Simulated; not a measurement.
Structure data:

```
CELL_PARAMETERS angstrom
4.55872 0.00000 0.00000
0.00000 4.55872 0.00000
0.00000 0.00000 6.76935
ATOMIC_POSITIONS crystal
Hg 0.00000 0.00000 0.00000
Te 0.00000 0.50000 0.25000
Hg 0.50000 0.50000 0.50000
Te 0.50000 0.00000 0.75000
```

What would you see if this were drawn?

The formula is HgTe. Symmetry: I-4m2 (No. 119), body-centred tetragonal lattice. Cell content: 2 Hg, 2 Te, that is 2 formula units. The Hg atoms are each bonded to four Te in a tetrahedral arrangement at 2.84 Å. Each Te atom is coordinated by four Hg in a tetrahedral arrangement at 2.84 Å. The bonds build a three-dimensional framework.

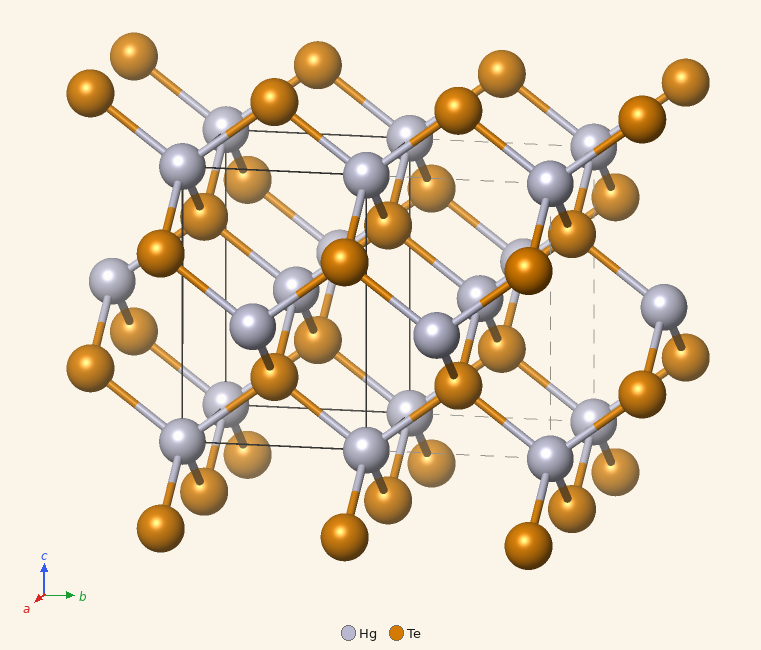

Drawn in the ball-and-stick manner and seen slightly off an axis. One conventional unit cell is drawn solid; the view covers 1×2×1 cells. The bonded neighbours beyond the faces are included. Colours: mercury light grey, tellurium orange.

The initial geometry was a structure as deposited in the Crystallography Open Database. The cell was then strained or its atoms displaced on purpose. It was the input of a calculation with the program.

Timing: a run of the PBEsol single point behind this (2 atoms in its input) needed 36 s (wall time) on one thread of Arm Neoverse V2, with a peak memory of 0.6 GiB. Launch command: `dft run input.yaml --threads 1 --pin off --max-ram 2560MiB --backend cpu --events-out ev --progress --plain --runs-dir out`. The host was shared with other jobs. The program was a development build.
